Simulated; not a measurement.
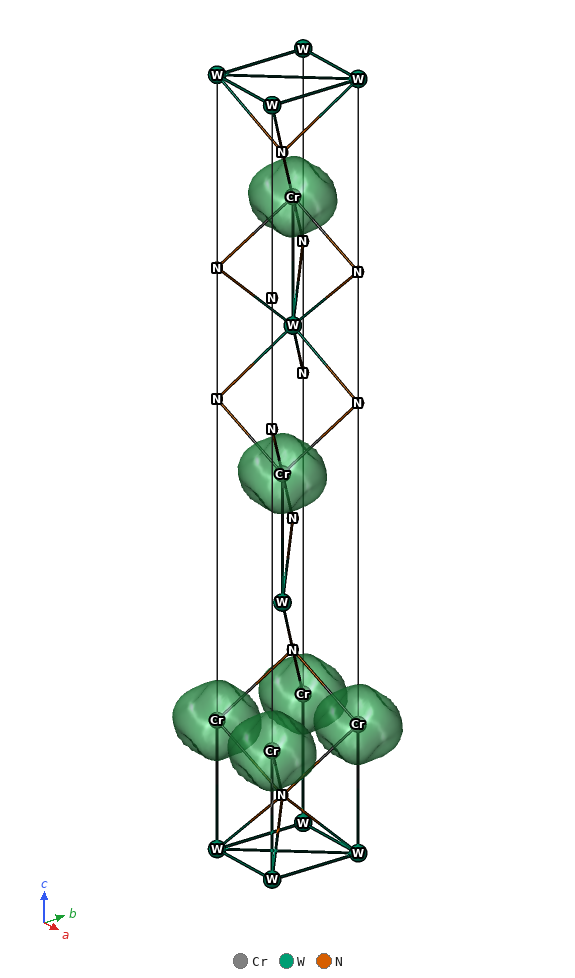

*CrWN$_{2}$. Isosurfaces of the magnetisation density (up minus down) at +0.15 (green) and −0.15 e/Å³ (red), seen slightly off an axis. Sticks mark near contacts.*

Space group R3m; a cell that goes back to a database of computed crystals (as listed there, or changed since), not necessarily the ambient phase; spin-polarised.

Method: DFT, PBE, PAW with the program's default frozen-core files, scalar-relativistic.

Core electrons are frozen (PAW), and the valence fields are smoothed inside the atomic spheres.

Describe the spin distribution.

Answer. The largest spin moments sit on Cr: +1.5 μB (×3) in one cell of 12 atoms: parallel main moments, as the calculation's own cell holds one site of this kind. The cell of the calculation (4 atoms) carries 1.8 μB of net spin moment. Only one sign reaches the isovalue.

A run of the calculation behind this (4 atoms in its input) took 3.7 min (wall time) on 2 threads of Arm Neoverse V1, with a peak memory of 1.2 GiB. The host was shared, so the time is rough. The program was a development build.
